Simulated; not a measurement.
# Two runs on YAl2

System: YAl2 (Imm2, 6 atoms in the cell).
Method of run 1: DFT PBE, scalar-relativistic, plane waves, PAW, no spin polarisation.

The structure derives from a Materials Project entry. Text and figures count atoms from 1; the logs count them from 0 in places.

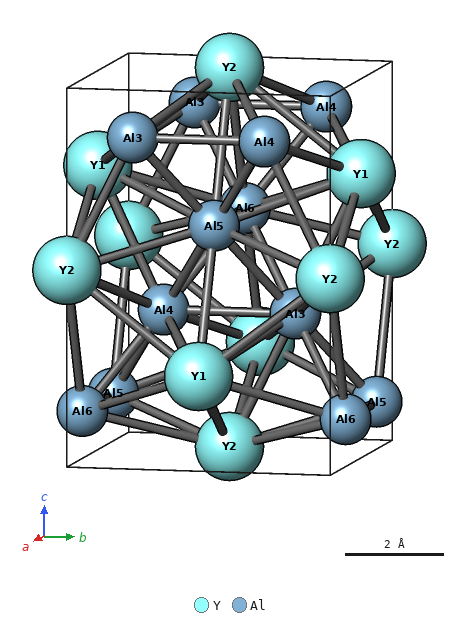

**Figure 1.** The structure as given in the input (ball-and-stick view of the cell 2 times as large as that of the calculation, set on its symmetry axes, seen slightly off an axis; atoms are numbered from 1 in the order of the input). An atom can appear more than once, as a periodic image. Near neighbours in the periodic cell (some may lie outside the picture): Y has 12 Al at 3.12 to 3.39 Å and 4 Y at 3.31 to 3.49 Å; Al has 6 Al at 2.77 Å and 6 Y at 3.12 to 3.39 Å.

## Input, run 1
```yaml
crystal:
  lattice:
    - [0.0, 3.9244367451, 3.9244367451]
    - [3.9244367451, 0.0, 3.9244367451]
    - [3.9244367451, 3.9244367451, 0.0]
  atoms:
    - { symbol: "Y", position: [0.75, 0.75, 0.75] }
    - { symbol: "Y", position: [0.4808889772, 0.5191110228, 0.5191110228] }
    - { symbol: Al, position: [0.125, 0.625, 0.125] }
    - { symbol: Al, position: [0.125, 0.125, 0.625] }
    - { symbol: Al, position: [0.625, 0.125, 0.125] }
    - { symbol: Al, position: [0.125, 0.125, 0.125] }
basis:
  ecutwfc: 420
  fft_grid_basis: typed
kpoints:
  mp_grid: { grid: [8, 8, 8] }
hamiltonian:
  xc: pbe
  pseudopotentials: { kind: paw }
scf:
  occupations: { method: gaussian, width: 0.05 }
output:
  forces: true
  stress: true
  eigenvalues: true
  bader: true
  write_density: true
  volumetric_format: npy
```

Command:
```bash
dft run input.yaml --threads 2 --pin off --max-ram 4096MiB --backend cpu --events-out ev --progress --plain --runs-dir out
```

Hardware: 2 threads of Arm Neoverse N1, 98 GiB of memory available, shared host.

## Output, shortened to warnings, some set-up lines, iterations and results (run 1)
```
Basis set: ecut = 420 eV, 2421 PW (Γ), exchange–correlation on 80×80×80 points (8 copies of the dense FFT grid, shifted against one another)
Symmetry: 4 space group operations
k-points: 95 of 512 (time reversal used)
Initial density: superposition of atomic densities (neutral atoms: chi_scale 0, normalization atom), corrected by the library's trained network
[...]
SCF iter   1: F=—  HF=-9850.493046 eV  |F-HF|=—  |Δ(HF+E_count)|=         —  Δρ=1.58e-3  dr2=1.99e-3  ethr=1.77e-3  ⟨swp⟩=6.3  Hψ=11197  notcnv=0  defer=3
SCF iter   2: F=—  HF=-9850.493393 eV  |F-HF|=—  |Δ(HF+E_count)|=   3.47e-4  Δρ=9.34e-4  dr2=8.01e-4  ethr=5.84e-6  ⟨swp⟩=2.2  Hψ=3742  notcnv=0  defer=5
SCF iter   3: F=—  HF=-9850.493475 eV  |F-HF|=—  |Δ(HF+E_count)|=   8.24e-5  Δρ=1.43e-4  dr2=4.91e-5  ethr=2.36e-6  ⟨swp⟩=2.0  Hψ=2741  notcnv=0  defer=5
SCF iter   4: F=—  HF=-9850.493473 eV  |F-HF|=—  |Δ(HF+E_count)|=   2.00e-6  Δρ=6.13e-5  dr2=7.79e-6  ethr=1.44e-7  ⟨swp⟩=2.4  Hψ=2930  notcnv=0  defer=5
SCF iter   5: F=—  HF=-9850.493472 eV  |F-HF|=—  |Δ(HF+E_count)|=   9.92e-7  Δρ=8.88e-6  dr2=2.12e-7  ethr=2.29e-8  ⟨swp⟩=2.1  Hψ=2524  notcnv=0  defer=5
SCF iter   6: F=-9850.493472 eV  HF=-9850.493472 eV  |F-HF|=1.98e-10  |Δ(HF+E_count)|=   3.01e-8  Δρ=1.30e-6  dr2=1.83e-9  ethr=2.94e-10  ⟨swp⟩=7.5  Hψ=8346  notcnv=0
SCF 1 converged in 6 iterations: F = -9850.493472 eV  dr2 = 1.83e-9
SCF converged after 6 iterations
Free energy (F): -9850.493472 eV
Harris-Foulkes:  -9850.493472 eV  (|F-HF|=1.98e-10)
Internal energy: -9850.486995 eV  (E = F + TS)
E sigma→0 (E₀):  -9850.490233 eV
Entropy (-TS):   -0.006478 eV (-1.080 meV/atom)
Fermi energy:    9.314277 eV
--- Per-component energies (eV) ---
  E_band       = -177.879081
  E_kinetic    = 704.884369
  E_local      = -1336.360486  (includes V_loc(G=0)·N_el)
  E_nonlocal   = 141.323740
  E_hartree    = 475.173765
  E_xc         = -507.346020
  E_vxc        = -516.395581  (∫ρ·V_xc dr)
  E_paw        = -7520.782939  (= ΣΔE_a)
  E_vpaw       = -121.678253  (= ΣTr[D̂ρ^β])
  E_aug_tail   = -0.000002  (compensation charges beyond the density's cutoff)
  E_ewald      = -1807.379422
  E_smearing   = -0.006478  (= −TS)
  E_closure    = -0.000000  (closes the sum)
  Σ components = -9850.493472   (vs F -9850.493472, Δ=0.00e0)
--- Forces (eV/Å), atoms counted from 1 ---
  atom   1  Y      0.29602055    -0.00000000     0.00000000
  atom   2  Y     -0.91912833     0.00000000     0.00000000
  atom   3  Al     0.18258023     0.04571769    -0.04571769
  atom   4  Al     0.18258023    -0.04571769     0.04571769
  atom   5  Al     0.12897616     0.02066302     0.02066302
  atom   6  Al     0.12897616    -0.02066302    -0.02066302
  max |Σ_I F_I| component: 5.00e-6 eV/Å
--- Stress (GPa, compression-positive) ---
        1.291248       0.000000      -0.000000
        0.000000       0.976340       0.447801
       -0.000000       0.447801       0.976340
  P = ⅓ Tr σ = 1.0813 GPa (10.813 kbar)
--- Bader charges: 6 sites ---
  site symbol  charge [e]  shift [e]
     0      Y      1.2476     0.0000
     1      Y      1.2419     0.0000
     2     Al     -0.6104     0.0001
     3     Al     -0.6104     0.0001
     4     Al     -0.6343     0.0001
     5     Al     -0.6343     0.0001
  estimated error of the sums over rays = 7.3e-4 e
```

Run 2 used a changed input.

## The two runs side by side

| quantity | run 1 | run 2 |
| --- | --- | --- |
| outcome | converged | converged |
| free energy per atom (eV) | −1641.7489 | −1641.7604 |
| energy per atom, smearing taken to zero (eV) | −1641.7484 | −1641.7597 |
| gap on the mesh (eV) | 0.00 | 0.00 |
| pressure (GPa) | 1.08 | 0.86 |
| largest force (eV/Å) | 0.919 | 0.000 |
| SCF iterations | 6 | 6 |
| irreducible k-points | 95 | 29 |
| plane waves at Γ | 2421 | 2421 |
| wall time (shared host) | 54 s | 23 s |

What was changed in the input?

The change (lines with − go, lines with + come):
```diff
-    - { symbol: "Y", position: [0.4808889772, 0.5191110228, 0.5191110228] }
+    - { symbol: "Y", position: [0.5, 0.5, 0.5] }
+  elf: true
```

With the same functional and potentials, run 2 lies 11.5 meV per atom lower. The pressure goes from 1.08 to 0.86 GPa. The largest force goes from 0.919 to 0.000 eV/Å. The number of SCF iterations is the same. The irreducible k-points go from 95 to 29. On the same kind of shared host run 2 took about 0.42 times as long.

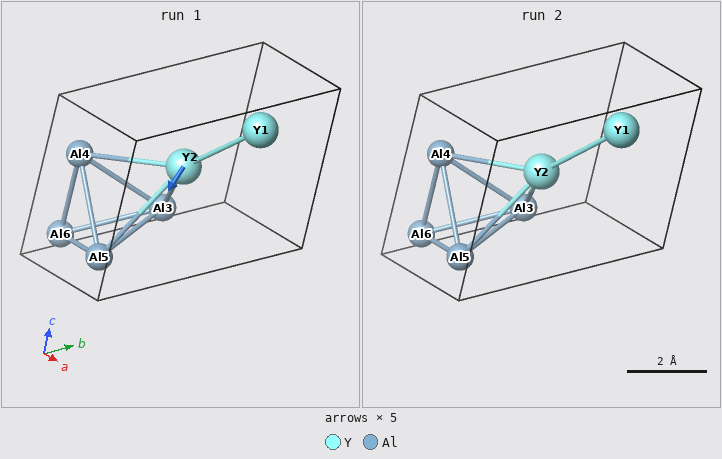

**Figure 2.** The two input geometries at one scale (ball-and-stick view of the cell of the calculation, seen slightly off an axis). The blue arrows on the first give the shifts of the atoms relative to the cell, magnified 5 times. The atom that moves furthest is Y2 (0.15 Å). Al stays in place. The cell stays as it was. Among the contacts that change: Y2–Al5 3.390 → 3.254 Å, Y2–Al3 3.119 → 3.254 Å, Y1–Y2 3.487 → 3.399 Å.

## Output, shortened to warnings, some set-up lines, iterations and results (run 2)
```
Basis set: ecut = 420 eV, 2421 PW (Γ), exchange–correlation on 80×80×80 points (8 copies of the dense FFT grid, shifted against one another)
Symmetry: 48 space group operations
k-points: 29 of 512
Initial density: superposition of atomic densities (neutral atoms: chi_scale 0, normalization atom), corrected by the library's trained network
[...]
SCF iter   1: F=—  HF=-9850.561740 eV  |F-HF|=—  |Δ(HF+E_count)|=         —  Δρ=1.55e-3  dr2=1.59e-3  ethr=1.77e-3  ⟨swp⟩=6.6  Hψ=3472  notcnv=0  defer=2
SCF iter   2: F=—  HF=-9850.562083 eV  |F-HF|=—  |Δ(HF+E_count)|=   3.43e-4  Δρ=9.31e-4  dr2=6.85e-4  ethr=4.67e-6  ⟨swp⟩=2.3  Hψ=1211  notcnv=0  defer=2
SCF iter   3: F=—  HF=-9850.562219 eV  |F-HF|=—  |Δ(HF+E_count)|=   1.36e-4  Δρ=1.37e-4  dr2=4.86e-5  ethr=2.02e-6  ⟨swp⟩=2.1  Hψ=832  notcnv=0  defer=2
SCF iter   4: F=—  HF=-9850.562220 eV  |F-HF|=—  |Δ(HF+E_count)|=   2.98e-7  Δρ=6.51e-5  dr2=9.68e-6  ethr=1.43e-7  ⟨swp⟩=2.2  Hψ=822  notcnv=0  defer=2
SCF iter   5: F=—  HF=-9850.562218 eV  |F-HF|=—  |Δ(HF+E_count)|=   1.51e-6  Δρ=8.40e-6  dr2=2.03e-7  ethr=2.85e-8  ⟨swp⟩=2.0  Hψ=802  notcnv=0  defer=2
SCF iter   6: F=-9850.562218 eV  HF=-9850.562218 eV  |F-HF|=2.82e-10  |Δ(HF+E_count)|=   3.32e-8  Δρ=1.23e-6  dr2=1.75e-9  ethr=2.94e-10  ⟨swp⟩=7.4  Hψ=2550  notcnv=0
SCF 1 converged in 6 iterations: F = -9850.562218 eV  dr2 = 1.75e-9
SCF converged after 6 iterations
Free energy (F): -9850.562218 eV
Harris-Foulkes:  -9850.562218 eV  (|F-HF|=2.82e-10)
Internal energy: -9850.554568 eV  (E = F + TS)
E sigma→0 (E₀):  -9850.558393 eV
Entropy (-TS):   -0.007650 eV (-1.275 meV/atom)
Fermi energy:    9.313099 eV
--- Per-component energies (eV) ---
  E_band       = -177.865231
  E_kinetic    = 704.639419
  E_local      = -1333.420404  (includes V_loc(G=0)·N_el)
  E_nonlocal   = 141.241887
  E_hartree    = 473.811406
  E_xc         = -507.274468
  E_vxc        = -516.301332  (∫ρ·V_xc dr)
  E_paw        = -7520.754584  (= ΣΔE_a)
  E_vpaw       = -121.646936  (= ΣTr[D̂ρ^β])
  E_aug_tail   = -0.000002  (compensation charges beyond the density's cutoff)
  E_ewald      = -1808.797822
  E_smearing   = -0.007650  (= −TS)
  E_closure    = -0.000000  (closes the sum)
  Σ components = -9850.562218   (vs F -9850.562218, Δ=0.00e0)
--- Forces (eV/Å), atoms counted from 1 ---
  atom   1  Y      0.00000000     0.00000000     0.00000000
  atom   2  Y     -0.00000000     0.00000000     0.00000000
  atom   3  Al    -0.00000000    -0.00000000     0.00000000
  atom   4  Al    -0.00000000    -0.00000000    -0.00000000
  atom   5  Al    -0.00000000    -0.00000000    -0.00000000
  atom   6  Al    -0.00000000     0.00000000     0.00000000
  max |Σ_I F_I| component: 3.47e-18 eV/Å
--- Stress (GPa, compression-positive) ---
        0.855458       0.000000       0.000000
       -0.000000       0.855458       0.000000
        0.000000       0.000000       0.855458
  P = ⅓ Tr σ = 0.8555 GPa (8.555 kbar)
--- Bader charges: 6 sites ---
  site symbol  charge [e]  shift [e]
     0      Y      1.2476     0.0000
     1      Y      1.2476     0.0000
     2     Al     -0.6238     0.0000
     3     Al     -0.6238     0.0000
     4     Al     -0.6238     0.0000
     5     Al     -0.6238     0.0000
  estimated error of the sums over rays = 2.3e-4 e
```
